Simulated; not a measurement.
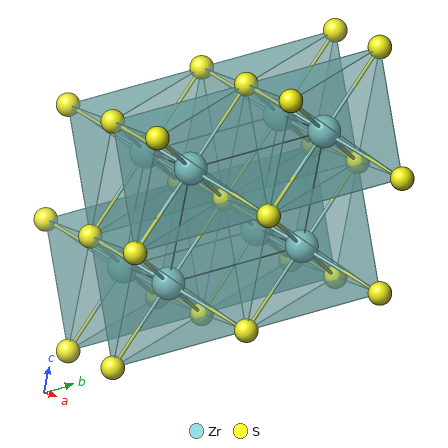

System: ZrS, space group Fm-3m (No. 225). The picture shows the cell.

The given structure:
```
CELL_PARAMETERS angstrom
0.00000 2.62500 2.62500
2.62500 0.00000 2.62500
2.62500 2.62500 0.00000
ATOMIC_POSITIONS crystal
Zr 0.00000 0.00000 0.00000
S 0.50000 0.50000 0.50000
```

How it was computed, with an electronic-structure code: biaxial strain in the xy plane and strain along z of a crystal, fractional coordinates fixed, by plane-wave density functional theory with PAW datasets, free energies less that of the undisturbed cell. Level: PBE, no spin polarisation.

- wave cutoff: 420 eV
- k mesh: 16×16×16
- occupations: Gaussian
- smearing width: 0.15 eV
- k shift: (0, 0, 0) (mesh steps)
- start: as given

Predict the map of the energy change over strain zz and strain xx = yy. The grid: strain zz −0.08, 0, 0.08 ; strain xx = yy −0.08, 0, 0.08.

At the origin the energy is lower than all eight neighbouring grid points, so a minimum lies at or close to the given structure. The energy change is least, 0 meV/atom, at strain zz of 0 and strain xx = yy of 0, and largest, 509 meV/atom, at strain zz of −0.08 and strain xx = yy of −0.08. Near the origin the softest direction lies along strain zz, turned by about 12° so that strain xx = yy takes the opposite sign; the curvature across the valley is 2.5 times that along it.

Energy change (meV/atom); rows strain xx = yy, columns strain zz:
```
       -0.08    0  0.08
-0.08    509  308   327
    0    138    0    87
 0.08    272  206   358
```

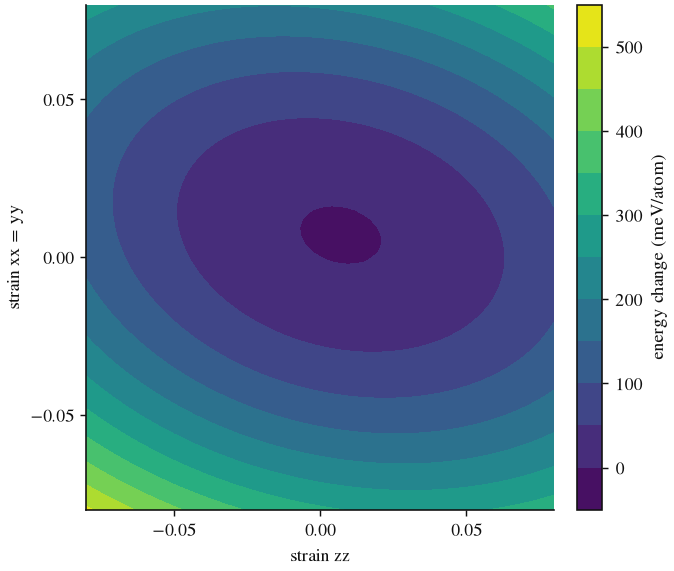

Caveats: reference crystal is not relaxed.

Run times: 9 of the runs behind this (PBE single point; inputs of 2 atoms) took 2.3 to 6.8 s of wall time each (median 5.8 s), on one thread (processor not recorded). The program was a development build.
